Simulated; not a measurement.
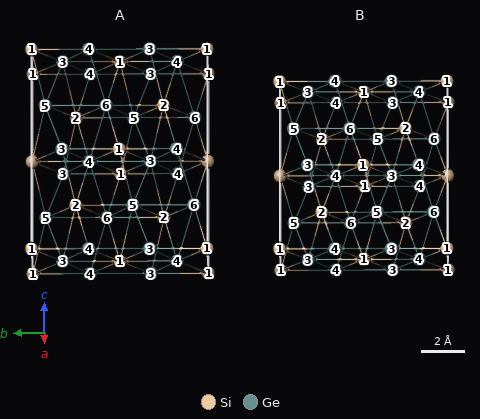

Two geometries of crystalline SiGe2 (a generated structure, set up in Fddd) (coarse preliminary run), drawn at one scale. One is the start of a relaxation, the other its converged end. Style: ball-and-stick. Shown: the conventional cell (4 times the calculation's cell), from a free direction. Lengths and directions refer to the drawn axes.

Computed with DFT PBEsol, scalar-relativistic, plane waves, PAW. Settings: plane-wave cutoff 420 eV; k-point mesh 6 × 6 × 6; occupations gaussian; smearing width 0.1 eV; no spin polarisation; cell and atoms relaxed; force threshold 0.05 eV/Å; at most 60 steps.

> Which one is relaxed?

Structure A is the relaxed one. Case: Ti → Si on all its sites, cell and atoms relaxed. Over 8 accepted moves (12 points after the start) the energy falls by 5.214 eV per cell of the calculation. The largest force component goes from 0.22 to 0.011 eV/Å. The pressure goes from 68.11 to −0.18 GPa. The line search rejected the trial steps at points 5, 7 of the run, counted from 0. The SCF was repeated twice at an unchanged geometry on a basis and grid sized afresh for the cell, which shifted the energy by 0.142 eV per cell of the calculation at most. The largest moves relative to the cell, 0.045 Å, are those of Ge3, Ge4, Ge5 and Ge6. Ge5 goes along +b. Si stays in place. The drawn cell changes as follows: a 4.576 → 5.334 Å (+16.6 %), b 7.815 → 8.191 Å (+4.8 %), c 8.004 → 9.540 Å (+19.2 %); the volume changes by +45.6 %. Near-neighbour distances that change, for instance: Ge3–Ge5 2.402 → 2.847 Å, Si1–Ge5 2.392 → 2.803 Å, Si1–Si2 3.022 → 3.415 Å, Si1–Ge3 2.639 → 3.023 Å. Among the angles between lasting bonds that change: Ge3–Si2–Ge3 149.0° → 154.3°, Ge3–Si2–Ge4 66.4° → 63.4°, Ge3–Si2–Ge6 74.5° → 77.1°. The space group stays Fddd (No. 70). The run took 86 s on 1 thread of Oxide Virtual Turin-like Processor (Zen 5), on a shared host, peak memory 0.52 GiB.
